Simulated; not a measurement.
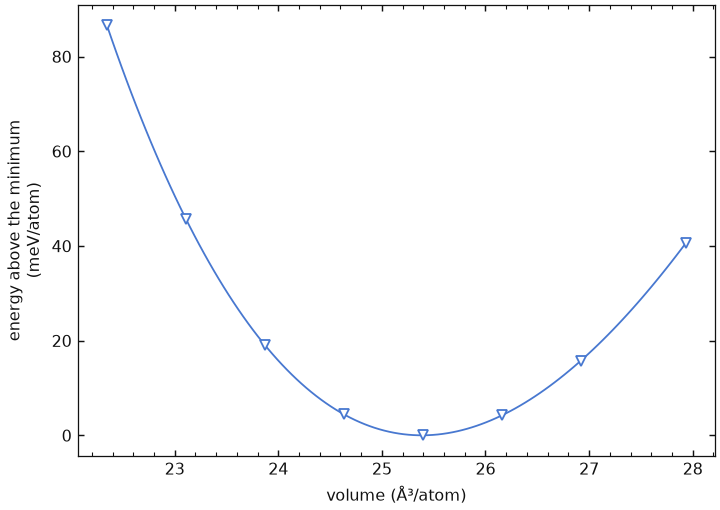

The figure shows the energy above the minimum against volume.

Computed with an electronic-structure code: third-order Birch-Murnaghan fit to density functional energies at scaled volumes of the given relaxed cell, shape and atoms relaxed at each volume (as far as symmetry leaves them free); energies count from the fitted minimum; plane waves with PAW datasets, Γ-centred k mesh. Level: r2SCAN, no spin polarisation.

**For which of these solids was it computed?**
A. CdS, F-43m (No. 216)
B. BaTiO₃, Pm-3m (No. 221)
C. Al₃Cu₂, P-3m1 (No. 164)

A, CdS: energy above the minimum from 0.0 meV/atom to 86.6 meV/atom, V0 25.38 Å³/atom, B0 60.5 GPa. The others give: Al₃Cu₂, energy above the minimum from 0.0 meV/atom to 96.6 meV/atom, V0 14.54 Å³/atom, B0 117 GPa; BaTiO₃, energy above the minimum from 0.0 meV/atom to 130.5 meV/atom, V0 12.74 Å³/atom, B0 181 GPa.

Run times: 24 of the runs behind this (inputs of 2 to 5 atoms) needed 2.2 s to 3.2 min of wall time each (median 4.2 s), on one thread of various AMD EPYC, Arm Neoverse and Intel Xeon processors. The hosts were shared, so the times are rough. The program was a development build.
